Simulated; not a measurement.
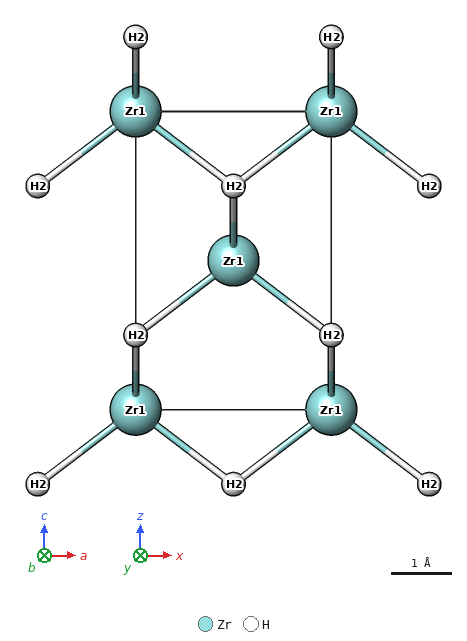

Energy scan for solid ZrH (I-4m2), in which the cell is strained along z alone, with the atoms kept at their fractional coordinates. x, y and z are the Cartesian axes of the input. The picture shows the reference cell. The picture is a ball-and-stick view of the conventional cell (2 times the calculation's cell), seen along the b axis. Lengths and directions refer to the drawn axes.

These are results of DFT PBEsol, scalar-relativistic, plane waves, PAW, not measurements. Set-up: plane-wave cutoff 420 eV; k-point mesh 20 × 20 × 20; occupations gaussian; smearing width 0.15 eV; no spin polarisation. Energies (free energies at the smearing named) are counted from the cell as listed in its source, which wasn't relaxed.

```
CELL_PARAMETERS angstrom
-1.64391 1.64391 2.50440
1.64391 -1.64391 2.50440
1.64391 1.64391 -2.50440
ATOMIC_POSITIONS crystal
Zr 0.00000 0.00000 0.00000
H 0.75000 0.25000 0.50000
```

Q: What energies does the calculation give (the strain: −0.020, −0.010, 0.000, 0.005, 0.015)?

A:
| strain | E − E(ref) (meV/atom) |
| --- | --- |
| −0.020 | −5.4 |
| −0.010 | −3.3 |
| 0.000 | 0.0 |
| 0.005 | 2.1 |
| 0.015 | 7.2 |

The lowest computed point lies at the strain −0.02 (−5.4 meV/atom). The energy is still falling at the end of the range, so the minimum along this coordinate lies there or beyond. At the ends of the scan the energy is −5.4 meV/atom (−0.02) and 7.2 meV/atom (0.015). The unrelaxed reference is under a pressure of −4.4 GPa, which tilts the curve. The distortion keeps the space group I-4m2. At the strain −0.02 the cell of the drawing goes c 5.009 → 4.909 Å.

Time and hardware: 5 of the runs behind this (PBEsol single point; inputs of 2 atoms) took 16 to 20 s of wall time each (median 18 s), on one thread (processor not recorded). The program was a development build.
